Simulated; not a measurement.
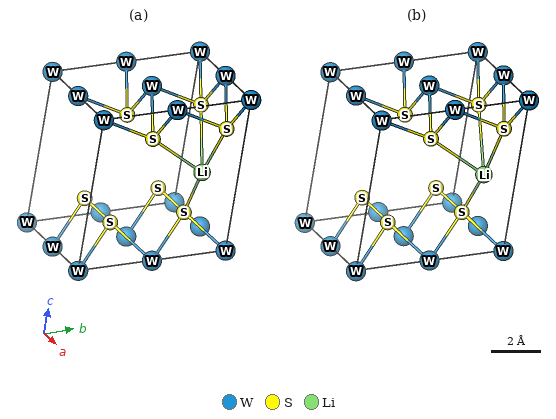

The structure of a defect cell of composition LiW₄S₈ (cell charge +1) before (left) and after (right) a relaxation, at one scale.

The picture is a ball-and-stick view of the cell of the calculation, reduced to other axes, seen from a free direction. Lengths and directions refer to the drawn axes.

Case: Li interstitial, charge +1, atoms relaxed.

All numbers below come from an electronic-structure code, DFT PBE, scalar-relativistic, plane waves, PAW. Set-up: plane-wave cutoff 420 eV; k-point mesh 3 × 3 × 3; occupations gaussian; smearing width 0.02 eV; no spin polarisation; atoms relaxed in a fixed cell; force threshold 0.02 eV/Å; at most 60 steps.

### Summarise the run.

Over 4 accepted moves (5 points after the start) the energy falls by 18.0 meV per cell of the calculation. Largest force component: 0.34 eV/Å at the start, 0.0046 eV/Å at the end. The line search rejected the trial step at point 1 of the run, counted from 0. The largest move is that of the Li atom, 0.18 Å roughly along [1 3 −2]. By element the largest moves are Li 0.18 Å, W 0.03 Å, S 0.03 Å. The cell stays as it was. Some distances before and after: Li–S 2.878 → 2.703 Å, Li–S 2.817 → 2.975 Å, Li–S 2.808 → 2.698 Å, Li–S 2.888 → 2.980 Å. Among the angles between lasting bonds that change: S–Li–S 68.2° → 72.0°, W–S–Li 140.8° → 137.1°, W–S–Li 91.6° → 88.3°.

Limits of the set-up: the periodic images lie only 6.4 Å apart, so the values are limited by the cell's size; the cell is charged, on a uniform background, and energies carry no finite-size correction.

Timing: the PBE relaxation behind this (13 atoms in its input) took 55 s of wall time on 4 threads of Arm Neoverse V1, with a peak memory of 0.81 GiB. Launch command: `dft run input.yaml --threads 4 --pin off --max-ram 8192MiB --backend cpu --events-out ev --progress --plain --runs-dir out`. The host was shared, and the program was a development build.
